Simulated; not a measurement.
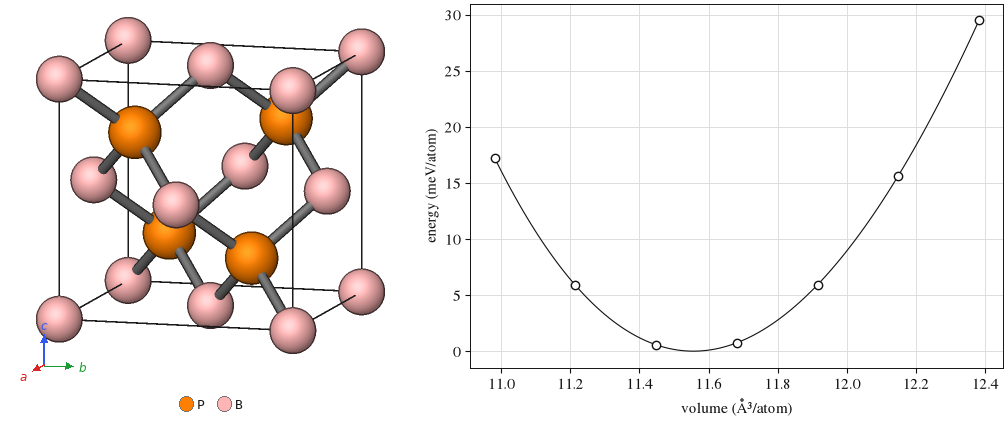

The picture above shows the energy against volume for BP, space group F-43m (No. 216). The conventional cell is drawn beside the plot.

Cell as given: a = 3.209 Å, b = 3.209 Å, c = 3.209 Å, α = 60.00°, β = 60.00°, γ = 60.00°; 2 atoms.

Calculation: plane-wave DFT, no spin polarisation; energies at scaled volumes of the given cell, shape and fractions fixed, counted from the fit's minimum, third-order Birch-Murnaghan fit. Level: r2SCAN0.

```json
{"setting": "k mesh", "value": "5×5×5"}
{"setting": "occupations", "value": "Fermi–Dirac"}
{"setting": "smearing width", "value": "0.05 eV"}
{"setting": "potentials", "value": "built-in PAW"}
{"setting": "wave cutoff", "value": "500 eV"}
{"setting": "density cutoff", "value": "2000 eV"}
```

What equilibrium volume and bulk modulus follow from the curve?

Answer. A third-order Birch–Murnaghan fit gives V0 = 11.56 Å³/atom, B0 = 178 GPa and B′ = 3.7.

Keep in mind: coarse k mesh.

The computed values:

| volume (Å³/atom) | energy (meV/atom) |
| --- | --- |
| 10.98 | 17.25 |
| 11.21 | 5.89 |
| 11.45 | 0.57 |
| 11.68 | 0.74 |
| 11.92 | 5.91 |
| 12.15 | 15.62 |
| 12.38 | 29.47 |

Time and hardware: the r2SCAN0 equation of state behind this (2 atoms in its input) needed 28 s of wall time on 2 threads of AMD EPYC 9R45 (Zen 5). The host was shared, so the time is rough. The program was a development build.
